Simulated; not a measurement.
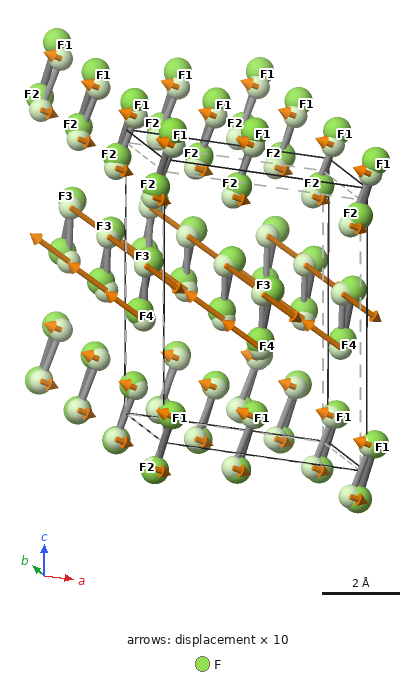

A symmetric starting cell of F, drawn pale, and a changed version of it, drawn solid. The orange arrows show how the atoms are displaced (without the part that the change of the cell carries along), magnified 10 times. Besides, the cell is strained by +4.5 % along [1 0 3] and +3.0 % across it (volume +11.0 %). The picture is a ball-and-stick view of the conventional cell (2 times the calculation's cell), repeated 1 × 3 × 1 with one cell outlined, seen slightly off an axis. Lengths and directions refer to the drawn axes.

Level of theory: DFT PBEsol, scalar-relativistic, plane waves, PAW. Settings: plane-wave cutoff 420 eV; k-point mesh 10 × 10 × 4; occupations gaussian; smearing width 0.02 eV; no spin polarisation.

How are the atoms displaced, and what does the calculation give?

Atoms are displaced by up to 0.14 Å (root mean square over those that move 0.10 Å) relative to the cell: F4 0.14 Å along [−2 0 1]. No relaxation follows. The starting cell wasn't computed here and needn't be at equilibrium, so the pressure needn't be due to the change alone. The pressure is −2.0 GPa (not all of it need come from the change, since the unchanged cell can be under pressure at this level too). The principal stresses (compression positive) are 0.3 GPa roughly along a, 0.2 GPa along b, −6.5 GPa along [1 0 2]. The largest forces, 2.9 eV/Å, act on F1 and F2; on F1 it points along [−1 0 −2]. The forces have little in common with the displacements (cosine −0.20). Some distances before and after: F–F 1.443 → 1.369 to 1.513 Å. The space group stays C2/m (No. 12).

The PBEsol single point behind this (4 atoms in its input) needed 5.1 s (wall time) on one thread (processor not recorded). Launch command: `dft run input.yaml --threads 1 --pin off --max-ram 1331MiB --backend cpu --events-out ev --progress --plain --runs-dir out`. The program was a development build.
